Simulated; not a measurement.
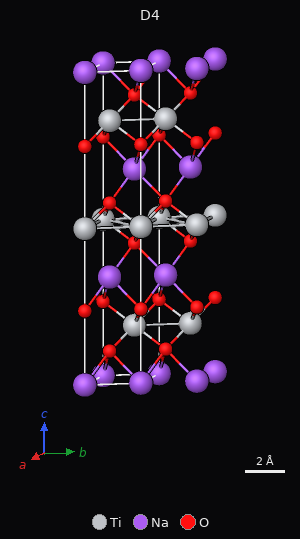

A crystal of NaTiO$_{2}$ (set up in R-3m), relaxed (cell and atoms) with several dispersion corrections. The picture shows the result with D4. The picture is a ball-and-stick view of the conventional cell (3 times the calculation's cell), repeated 1 × 2 × 1 with one cell outlined, seen slightly off an axis. Lengths and directions refer to the drawn axes.

Computed with an electronic-structure code: PBEsol, built-in PAW. (plane-wave cutoff 420 eV; k-point mesh 10 × 10 × 10; occupations fermi-dirac; smearing width 0.05 eV; no spin polarisation; cell and atoms relaxed; force threshold 0.01 eV/Å)

```json
{"dispersion correction": "D4", "volume (Å³/atom)": "10.227", "a (Å)": "2.943", "c (Å)": "16.360"}
{"dispersion correction": "none", "volume (Å³/atom)": "10.343", "a (Å)": "2.953", "c (Å)": "16.439"}
{"dispersion correction": "D3(BJ)-ATM", "volume (Å³/atom)": "10.078", "a (Å)": "2.930", "c (Å)": "16.261"}
{"dispersion correction": "D3(BJ)", "volume (Å³/atom)": "?", "a (Å)": "?", "c (Å)": "?"}
```

One row is withheld. What does the calculation give there?

Answer. With D3(BJ) the volume is the smallest of the series, below D3(BJ)-ATM (10.078). The calculation gives 10.007 Å³/atom (a = 2.924 Å, c = 16.217 Å). In order of volume: D3(BJ) < D3(BJ)-ATM < D4 < none; the spread is 3.4 %.

Whether another phase lies lower wasn't checked.

Limits of the set-up: an element that often carries a moment was run without spin polarisation.

Timing: 4 timed runs behind this (inputs of 4 atoms) took 23 to 27 s of wall time each, on 2 threads of Arm Neoverse V1. Of these: PBEsol cell relaxation, 23 s; PBEsol+D3(BJ) cell relaxation, 23 s; PBEsol+D4 cell relaxation, 27 s. Launch command: `dft run input.yaml --threads 2 --pin off --max-ram 5632MiB --backend cpu --events-out ev --progress --plain --runs-dir out`. Each time covers all that its run computed. The hosts were shared, and the program was a development build.
